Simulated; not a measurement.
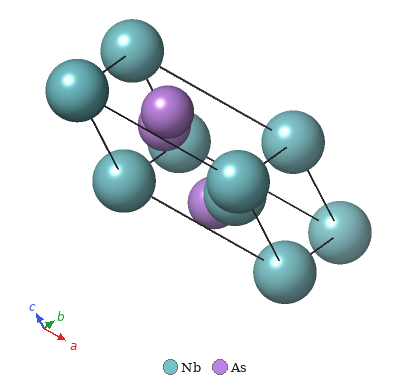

Structure drawing (spheres-only), viewed slightly off an axis. The edges of the simulation cell are marked.

The calculation's input:
```yaml
crystal:
  lattice:
    - [-1.7367410264, 1.7367410264, 5.874582152]
    - [1.7367410264, -1.7367410264, 5.874582152]
    - [1.7367410264, 1.7367410264, -5.874582152]
  atoms:
    - { symbol: Nb, position: [-0.001103529, -0.001103529, 0.0] }
    - { symbol: Nb, position: [0.748896471, 0.248896471, 0.5] }
    - { symbol: As, position: [0.417103529, 0.417103529, 0.0] }
    - { symbol: As, position: [0.167103529, 0.667103529, 0.5] }
basis:
  ecutwfc: 420
kpoints:
  mp_grid: { grid: [18, 18, 18] }
  band_path:
    path:
      - [[0.0, 0.0, 0.0], [0.0, 0.0, 0.5], [0.25, 0.25, 0.25], [0.0, 0.5, 0.0], [0.0, 0.0, 0.0], [0.5, 0.5, -0.5], [0.27185024, 0.72814976, -0.27185024]]
      - [[-0.27185024, 0.27185024, 0.27185024], [0.0, 0.0, 0.0]]
      - [[0.0, 0.0, 0.5], [-0.04370048, 0.04370048, 0.5]]
      - [[0.5, 0.5, -0.04370048], [0.5, 0.5, -0.5]]
    npoints: 14
hamiltonian:
  xc: pbe
scf:
  occupations: { method: gaussian, width: 0.1 }
  n_extra_bands: 10
output:
  forces: true
  stress: true
  eigenvalues: true
  populations: true
  dos: { projected: true, de: 0.02, nscf_kmesh: { grid: [27, 27, 27] } }
  bader: true
  write_density: true
  write_potential: true
  elf: true
  volumetric_format: npy
```
Run as:
```sh
dft run input.yaml --threads 1 --pin off --max-ram 2560MiB --backend cpu --events-out ev --progress --plain --runs-dir out
```

Theory: DFT PBE, scalar-relativistic, plane waves, PAW. Numerical settings: plane waves up to 420 eV, an 18×18×18 sampling of the Brillouin zone, Gaussian smearing of 0.1 eV, no spin polarisation.

Q: List the Bader charges.

A: Nb +1.02 e; As -1.02 e.

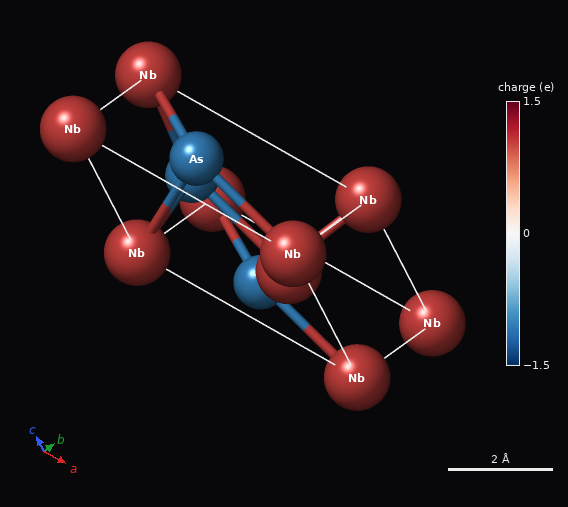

The atoms coloured by those charges.

The structure comes from a structure as deposited in the Crystallography Open Database. Earlier steps of the study may have refined or changed the cell and positions. A calculation with the program used it as input.

Timing: a run of the PBE single point behind this (4 atoms in its input) needed 9.6 min (wall time) on one thread of Arm Neoverse V1. The host was shared, and the program was a development build.
